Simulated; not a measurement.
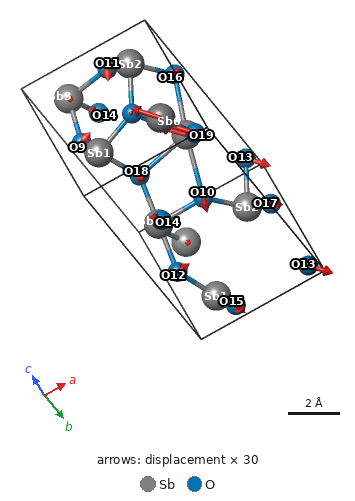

A relaxation of a crystal of Sb₆O₁₃ (built on the database structure type). The starting structure is drawn; red arrows show the displacements (the part carried along by the change of the cell is left out), magnified 30 times.

Style: ball-and-stick. Shown: the cell of the calculation, from a free direction.

The calculation used an electronic-structure code, DFT, r2SCAN, plane waves, PAW. Set-up: plane-wave cutoff 500 eV; k-point mesh 4 × 4 × 4; occupations fermi dirac; smearing width 0.02 eV; no spin polarisation; cell and atoms relaxed; force threshold 0.005 eV/Å.

Q: What happened in the run?

A: Over 7 accepted moves (8 points after the start) the energy falls by 0.259 eV per cell of the calculation. The largest force component goes from 0.54 to 0.003 eV/Å. The pressure goes from −6.24 to 0.02 GPa. The SCF was repeated once at an unchanged geometry on a basis and grid sized afresh for the cell, which shifted the energy by 4.6 meV per cell of the calculation at most. The largest move relative to the cell is that of an O atom, 0.049 Å along [−1 −1 0]. Largest moves by element: O 0.049 Å, Sb 0.043 Å. The volume changes by −3.6 %, with a = b = c 7.398 → 7.308 Å (−1.2 %). Among the contacts that change: O–Sb 2.498 → 2.444 Å, O–Sb 2.442 → 2.393 Å, O–Sb 1.957 → 1.917 Å, O–Sb 2.033 → 1.998 Å. The space group stays Imm2 (No. 44). The run took 46 s on 1 × NVIDIA H100 80GB HBM3 with 2 threads of AMD EPYC 7R13 Processor (Zen 3), on a shared host, peak memory 1.3 GiB.
